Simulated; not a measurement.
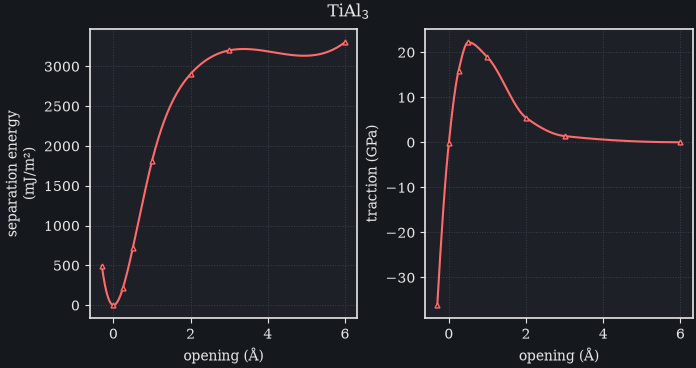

The figure shows the separation energy and traction against opening for TiAl₃, space group Pm-3m (No. 221).

Cell as given: a = 3.956 Å, b = 3.956 Å, c = 11.867 Å, α = 90.00°, β = 90.00°, γ = 90.00°; 12 atoms.

Computed with an electronic-structure code: rigid opening of a crystal across a plane by lengthening cell vector c along the normal, one cut a cell, unrelaxed, by plane-wave density functional theory with PAW datasets, free energies less that of the undisturbed cell; scalar-relativistic. Level: r2SCAN, no spin polarisation.

wave cutoff 500 eV; k mesh 12×12×4; occupations Gaussian; smearing width 0.15 eV; k shift (0, 0, 0) (mesh steps); start relaxed; height of the cut 0 (fraction of cell vector c).

Tabulate the plotted points.

```tsv
opening (Å)	separation energy (mJ/m²)	traction (GPa)
-0.30	492.6	-36.15
0.00	0.0	-0.04
0.25	221.6	15.85
0.50	713.0	22.23
1.00	1811.0	18.88
2.00	2905.1	5.46
3.00	3201.4	1.39
6.00	3303.9	0.02
```

Run times: 8 of the runs behind this (r2SCAN single point; inputs of 12 atoms) needed 42 to 97 s of wall time each (median 64 s), on 2 threads of Intel Xeon Platinum 8259CL (Skylake/Cascade Lake). The hosts were shared, so the times are rough. The program was a development build.
